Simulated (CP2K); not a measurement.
# Energy of Cr along an even scaling of the cell

System: Cr (Cmcm, 2 atoms in the cell).
Method: Kohn-Sham DFT of a periodic cell, PBEsol, GTH-PBE with UZH-TZVP basis (short-range sets on d metals), spin-polarised (CP2K 2026.2).

The 6 runs differ only in the geometry, by an even scaling of the cell at fixed fractional positions. The structure derives from a Materials Project entry.

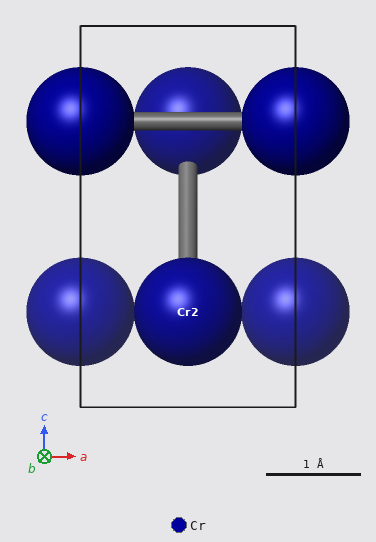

Figure 1. The structure of run 4 (ball-and-stick view of the cell 2 times as large as that of the calculation, set on its symmetry axes, along the b axis; atoms are numbered from 1 in the order of the input). An atom can appear more than once, as a periodic image.

### Input of run 4
```
&GLOBAL
  PROJECT cr_eos
  RUN_TYPE ENERGY_FORCE
  PRINT_LEVEL LOW
&END GLOBAL
&FORCE_EVAL
  METHOD QS
  STRESS_TENSOR ANALYTICAL
  &DFT
    BASIS_SET_FILE_NAME BASIS_MOLOPT_UCL
    POTENTIAL_FILE_NAME GTH_POTENTIALS
    UKS T
    MULTIPLICITY 7
    WFN_RESTART_FILE_NAME previous-RESTART.kp
    &MGRID
      CUTOFF 500
      REL_CUTOFF 60
      NGRIDS 5
    &END MGRID
    &QS
      METHOD GPW
      EPS_DEFAULT 1.0E-10
    &END QS
    &KPOINTS
      SCHEME MONKHORST-PACK 13 13 7
      GAMMA_CENTERED T
      SYMMETRY T
      SYMMETRY_BACKEND SPGLIB
    &END KPOINTS
    &SCF
      SCF_GUESS RESTART
      EPS_SCF 1.0E-6
      MAX_SCF 150
      ADDED_MOS 16 22
      CHOLESKY OFF
      EPS_EIGVAL 1.0E-7
      &DIAGONALIZATION ON
        ALGORITHM STANDARD
      &END DIAGONALIZATION
      &MIXING ON
        METHOD PULAY_MIXING
        ALPHA 0.4
        BETA 1.5
        NBUFFER 6
      &END MIXING
      &SMEAR ON
        METHOD FERMI_DIRAC
        ELECTRONIC_TEMPERATURE 580.23
      &END SMEAR
    &END SCF
    &XC
      &XC_FUNCTIONAL
        &PBE
          PARAMETRIZATION PBESOL
        &END PBE
      &END XC_FUNCTIONAL
    &END XC
    &PRINT
      &KPOINTS ON
      &END KPOINTS
      &MULLIKEN ON
      &END MULLIKEN
      &MO ON
        ENERGIES T
        OCCUPATION_NUMBERS T
        &EACH
          QS_SCF 0
        &END EACH
        ADD_LAST NUMERIC
      &END MO
    &END PRINT
  &END DFT
  &SUBSYS
    &CELL
      ABC 2.7386683302 2.7386683302 4.0912274896
      ALPHA_BETA_GAMMA 90.0000000000 90.0000000000 130.1275816811
      PERIODIC XYZ
    &END CELL
    &COORD
      SCALED
      Cr  0.8705325800 0.1294674200 0.7500000000
      Cr  0.1294674200 0.8705325800 0.2500000000
    &END COORD
    &KIND Cr
      BASIS_SET TZVP-MOLOPT-SR-GTH-q14
      POTENTIAL GTH-PBE-q14
      MAGNETIZATION 3.0
    &END KIND
    &PRINT
      &ATOMIC_COORDINATES ON
      &END ATOMIC_COORDINATES
      &CELL ON
      &END CELL
    &END PRINT
  &END SUBSYS
  &PRINT
    &FORCES ON
    &END FORCES
    &STRESS_TENSOR ON
    &END STRESS_TENSOR
  &END PRINT
&END FORCE_EVAL
```

Command:
```bash
OMP_NUM_THREADS=1 cp2k.psmp -i cr_eos.inp -o cr_eos.out
```

Run 3 has the same physical settings and fractional positions; its lattice vectors (Å) are:
```
   2.702390    0.000000    0.000000
  -1.741668    2.066278    0.000000
   0.000000    0.000000    4.037033
```

### Results, with one run withheld

| run | volume per atom (Å³) | free energy per atom, from the lowest run given (meV) | pressure (GPa) |
| --- | --- | --- | --- |
| 1 | 10.811 | 24.57 | 16.68 |
| 2 | 11.041 | 5.50 | 10.02 |
| 3 | 11.271 | ? | ? |
| 4 | 11.731 | 0.00 | −6.28 |
| 5 | 11.961 | 12.22 | −10.67 |
| 6 | 12.191 | 30.43 | −14.62 |

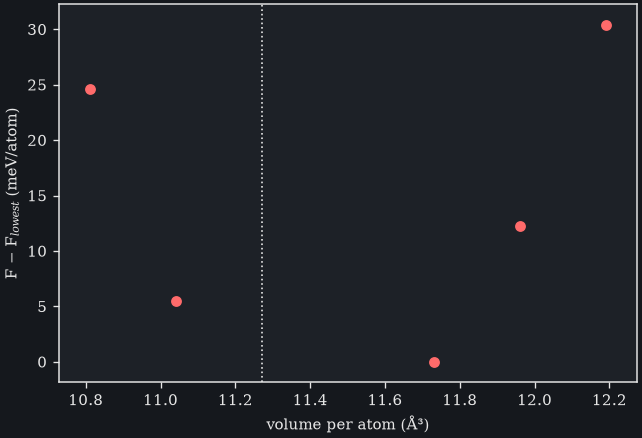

Figure 2. Free energy per atom of the runs given; the dotted line marks run 3.

What should run 3 give?

A cubic polynomial in V^(−2/3) (the Birch–Murnaghan form), fitted to the 5 runs given, misses them by at most 0.05 meV per atom. With x = V^(−2/3) − 0.19598 Å⁻², it reads F = −5.5382 − 1171 x + 5.3974e+05 x² + 1.056e+06 x³ (meV per atom). At run 3 it gives −4.28 meV per atom, and the run itself gives −3.79. The slope of the fit gives a pressure −dF/dV of 3.84 GPa there, and the run prints 3.99 GPa. The two needn't agree exactly: the fit is approximate, and the printed stress is taken on a finite basis. The fit has its minimum at 11.431 Å³ per atom, where V d²F/dV² gives 263 GPa. Cell shape and fractional positions are held, so this is the stiffness under even scaling; the relaxed bulk modulus wasn't computed.

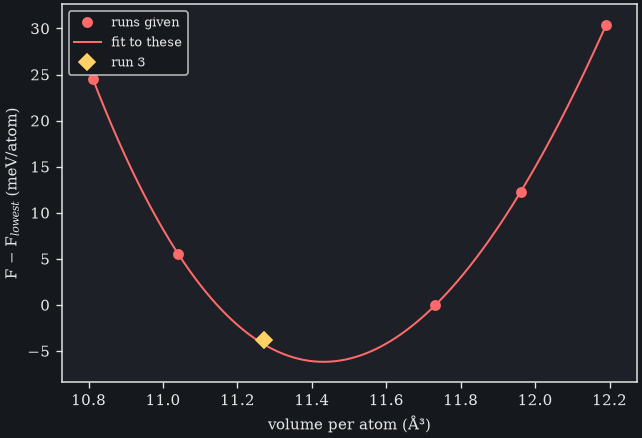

Figure 3. The fit and the withheld run.

### Some lines of the output (run 3)
```
[...]
 CELL_REF| Volume [angstrom^3]:                                        22.542345
                        Smear method:                                FERMI_DIRAC
  Step     Update method      Time    Convergence         Total energy    Change
  Fermi energy:                                                 0.57555698702218
  Total energy:                                              -173.41609413105883
  Total energy (extrapolated to T->0):                       -173.41567423275617
 MO| E(Fermi):            0.575557 a.u.         15.661702 eV
 MO| Band gap:            0.013169 a.u.          0.358346 eV
 MO| Band gap:            0.032639 a.u.          0.888157 eV
 MO| Band gap:            0.021787 a.u.          0.592859 eV
 MO| Band gap:            0.006089 a.u.          0.165679 eV
 MO| Band gap:            0.015060 a.u.          0.409802 eV
 MO| Band gap:            0.035312 a.u.          0.960875 eV
 MO| Band gap:            0.018305 a.u.          0.498104 eV
```

Cost: 6 timed runs behind this (PBEsol single point; inputs of 2 atoms) took 2.4 to 2.8 min of wall time each (median 2.6 min), on one thread of Arm Neoverse V2. The hosts were shared with other jobs, which can slow a run.
